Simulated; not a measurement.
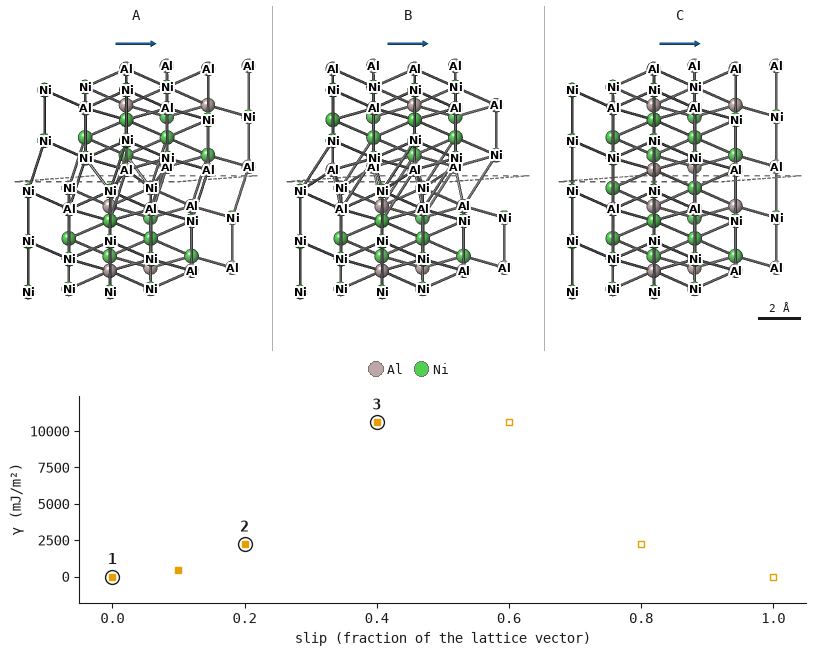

A scan of solid AlNi$_{2}$ (P-3m1): the crystal above a cut along the (0 0 1) plane of the conventional cell (between a plane of Ni below and one of Al above, 0.93 Å apart) is slid rigidly by fractions of an in-plane lattice vector 3.98 Å long (a generalised stacking fault). One cut stands in each cell, which starts 9.8 Å high; nothing is relaxed, and the dashed outline marks the cut, the arrow on top the direction of slip. The frames are shuffled; the numbered points of the plot belong to them. Hollow markers are points alike by symmetry, not computed again. Style: ball-and-stick. Shown: the layers on both sides of the cut, from the side, nearly along the cut plane.

These are results of an electronic-structure code, DFT r2SCAN, scalar-relativistic, plane waves, PAW, not measurements. (plane-wave cutoff 500 eV; k-point mesh 14 × 14 × 5; occupations gaussian; smearing width 0.15 eV; no spin polarisation). Energies (free energies at the smearing named) are counted from the relaxed crystal.

Which frame belongs to which numbered point?

Point 1 is frame C (the slip 0.00, 0 mJ/m²); 2 is frame A (the slip 0.20, 2237 mJ/m²); 3 is frame B (the slip 0.40, 10626 mJ/m²). The curve starts and ends at zero, since a full lattice vector restores the crystal. Its highest computed point is 10626 mJ/m² at slip 0.40 and 0.60. The points are too sparse to place its extrema closely. Relaxation across the fault would lower the values.

Limits of the set-up: an element that often carries a moment was run without spin polarisation.

Cost: 4 of the runs behind this (r2SCAN single point; inputs of 12 atoms) needed 31 s to 5.5 min of wall time each, on 2 threads of AMD EPYC 9R45 (Zen 5). Launch command: `dft run input.yaml --threads 2 --pin off --max-ram 5120MiB --backend cpu --events-out ev --progress --plain --runs-dir out`. The hosts were shared with other jobs. The program was a development build.
